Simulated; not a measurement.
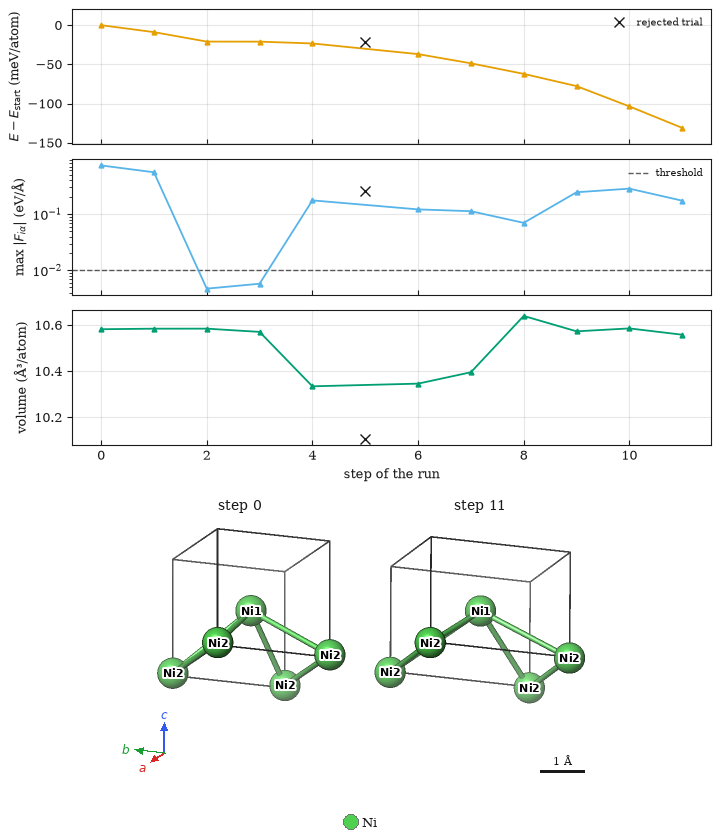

First and last geometry of a relaxation of crystalline Ni (set up in P-1), with the history of the run. A ball-and-stick model of the cell of the calculation, seen from a free direction.

Case: a zone-boundary wave of random shape, sigma 0.05 Å; relaxed back.

Level of theory: DFT r2SCAN, scalar-relativistic, plane waves, PAW. Set-up: plane-wave cutoff 500 eV; k-point mesh 12 × 12 × 12; occupations gaussian; smearing width 0.15 eV; collinear spin; cell and atoms relaxed; force threshold 0.01 eV/Å; at most 80 steps.

Question: Did the run converge, and what did it change?

Answer: The run was cut off at its time limit before the relaxation converged, so the last structure is only a point on the way. The energy falls by 131 meV per atom in 10 accepted moves (11 points after the start). The largest force component goes from 0.73 to 0.17 eV/Å. The pressure goes from 1.26 to −1.14 GPa. The line search rejected the trial step at point 5 of the run, counted from 0. The largest moves relative to the cell, 0.070 Å, are those of Ni1 and Ni2. Ni1 goes along [−1 0 2]. Cell: a 2.766 → 2.476 Å (−10.5 %), b 2.766 → 3.435 Å (+24.2 %), c 2.766 → 2.486 Å (−10.1 %), α 90.0° → 89.8°, β 90.0° → 92.5°. Volume −0.2 %. Some distances before and after: Ni1–Ni1 2.766 → 2.476 Å, Ni1–Ni2 2.315 → 2.516 Å, Ni1–Ni2 (another image) 2.355 → 2.436 Å, Ni1–Ni2 (another image) 2.474 → 2.450 Å. Within 0.06 Å the space group is P2_1/m at the start and Cmcm at the end; at a tighter tolerance it can be lower.

Timing: the r2SCAN cell relaxation behind this (2 atoms in its input) was stopped at its time limit after 22 min of wall time on 2 threads of Intel Xeon at 2.7 GHz, with a peak memory of 1.1 GiB. Command: `dft run input.yaml --threads 2 --pin off --max-ram 5120MiB --backend cpu --events-out ev --progress --plain --runs-dir out`. The host was shared, and the program was a development build.
